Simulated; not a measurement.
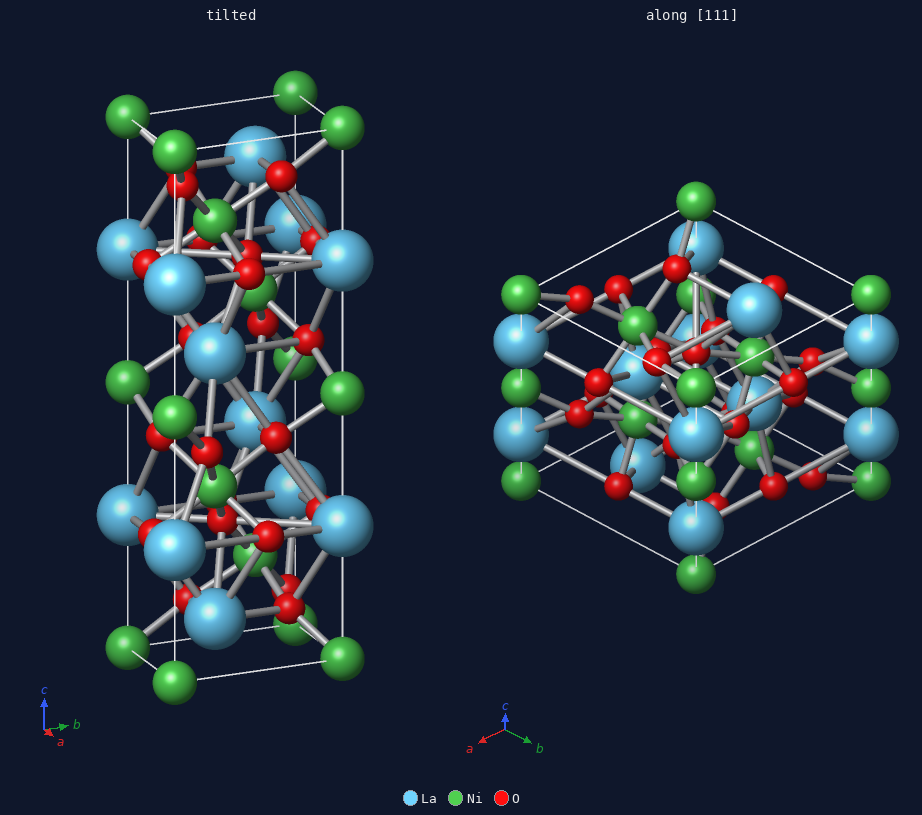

The image is a ball-and-stick drawing of a crystal, viewed slightly off an axis and along [111]. The parallelepiped is the conventional unit cell.

Summary of the structure:

- The structure is one of LaNiO3.
- Space group R-3c (No. 167), lattice rhombohedral (trigonal R).
- Cell content 6 La, 6 Ni, 18 O; Z = 6.
- By contacts within bonding range, the coordination numbers are La 12, Ni 6 and O 6.

Origin of the cell: a structure as deposited in the Crystallography Open Database. Earlier steps of the study may have refined or changed the cell and positions. It went into a calculation with the program.

The run behind this (10 atoms in its input, 2 SCF iterations) needed 40 s of wall time on 4 threads of Arm Neoverse V2, with a peak memory of 1.2 GiB. The host was shared, and the program was a development build.
